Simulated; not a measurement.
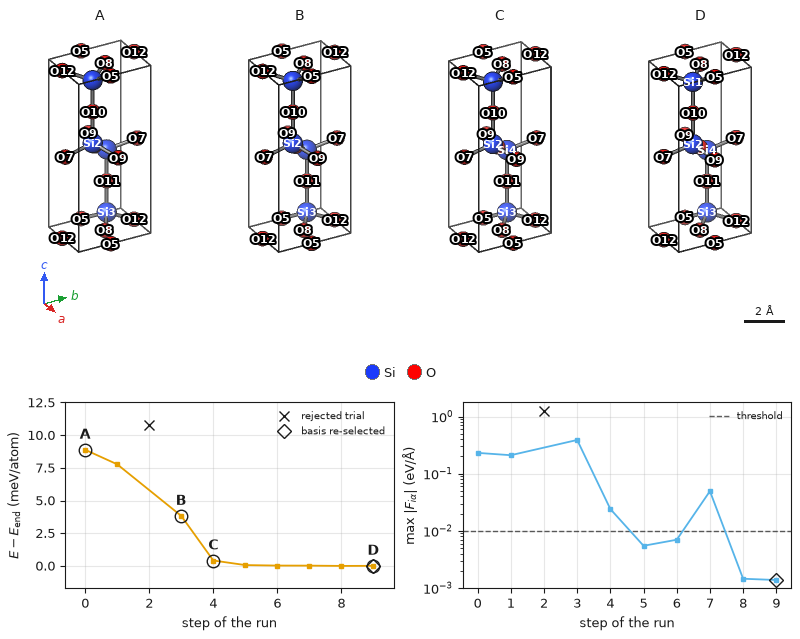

Frames of a relaxation of crystalline SiO2 (set up in P6_322), marked on the history of the run. Style: ball-and-stick. Shown: the cell of the calculation, slightly off an axis.

Case: volume × 1.10, shape and atoms relaxed.

All numbers below come from DFT r2SCAN, scalar-relativistic, plane waves, PAW. Set-up: plane-wave cutoff 500 eV; k-point mesh 6 × 6 × 4; occupations gaussian; smearing width 0.02 eV; no spin polarisation; cell relaxed at fixed volume; force threshold 0.01 eV/Å; at most 30 steps.

What happens along the run?

Answer. After 7 accepted moves (9 points after the start) the energy has fallen by 8.9 meV per atom. Largest force component: 0.23 eV/Å at the start, 0.0014 eV/Å at the end. Pressure: −7.12 GPa at the start and −3.16 GPa at the end. The line search rejected the trial step at point 2 of the run, counted from 0. At 1 point the geometry stayed and the basis and grid were re-selected for the new cell (energy shift of less than 0.05 meV per atom at most each time). The largest moves relative to the cell, 0.28 Å, are those of O atoms. Si stays in place. The drawn cell changes at constant volume: a = b 5.244 → 5.271 Å (+0.5 %), c 8.689 → 8.599 Å (−1.0 %). Near-neighbour distances that change, for instance: O–Si 1.632 → 1.614 Å. Bond angles that change, for instance: Si–O–Si 160.5° → 179.8°. The space group (tolerance 0.01 Å) goes from P6_322 (No. 182) to P6_3/mmc (No. 194). Cost: 3.6 min on 2 threads of Arm Neoverse V1, with other jobs on the host, peak memory 0.86 GiB. Energy changes below include the shifts from bases selected anew. From step 0 to 3: O atoms move most (0.07 Å), energy −5.1 meV per atom. From step 3 to 4: O atoms move most (0.10 Å), energy −3.4 meV per atom. From step 4 to 9: O atoms move most (0.11 Å), energy −0.4 meV per atom.
